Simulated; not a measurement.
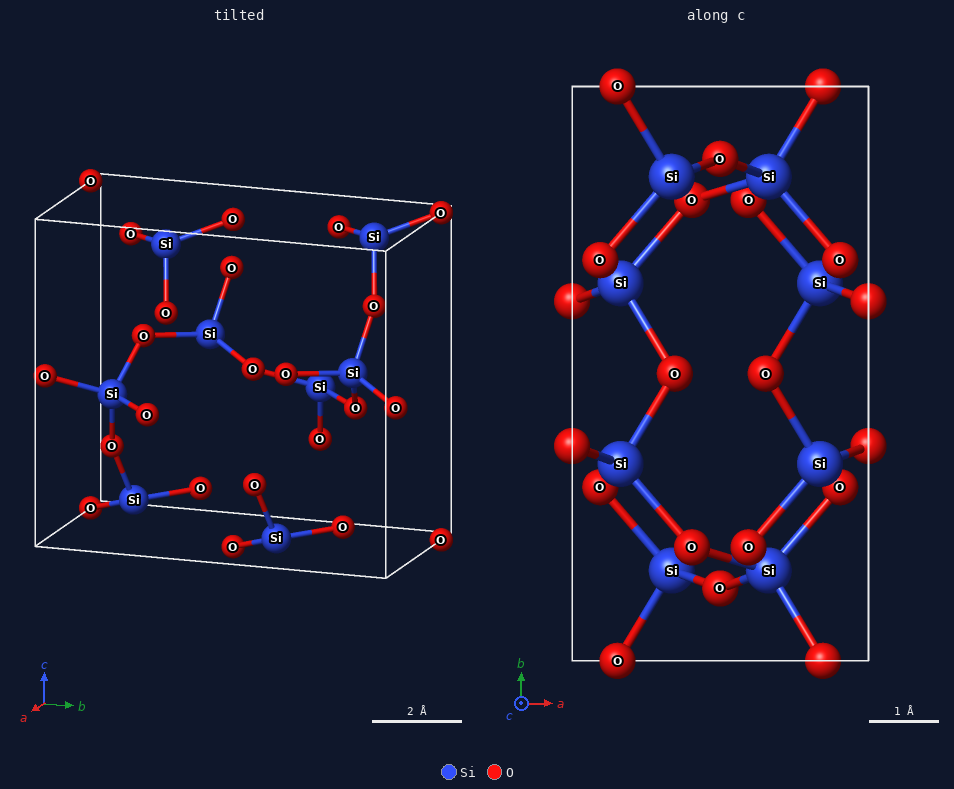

The structure above is drawn in ball-and-stick style and viewed slightly off an axis and along the c axis. The edges of the conventional unit cell are marked.

SiO2, space group C222_1 (No. 20), a = 4.34 Å, b = 8.41 Å, c = 7.62 Å, α = 90.00°, β = 90.00°, γ = 90.00°.

The calculation: DFT PBE, scalar-relativistic, plane waves, PAW, with a 420 eV plane-wave basis, k-points about 0.27 Å⁻¹ apart, Gaussian smearing of 0.02 eV, no spin polarisation.

**Predict the gap.**

An insulator at this level, with a gap of 5.94 eV.

**State the hydrostatic pressure.**

The computed pressure is 12.0 GPa (compressed: it would expand).

Origin of the cell: a structure listed in the Materials Project. Earlier steps of the study, as a rule a relaxation of our own, may have changed the cell and positions, so they can lie some per cent off the listed ones. An electronic-structure calculation with the program was run on it.

At this level of theory the run's own cell isn't at rest (compressed, at 12 GPa), so its distances can differ from those at equilibrium, the more so the softer the solid.

Cost: the run behind this (12 atoms in its input, 3 SCF iterations) took 1.7 min of wall time on 2 threads of Arm Neoverse V1, with a peak memory of 0.52 GiB. The command was `dft run input.yaml --threads 2 --pin off --max-ram 5120MiB --backend cpu --events-out ev --progress --plain --runs-dir out`. The host was shared, so the time is rough. The program was a development build.
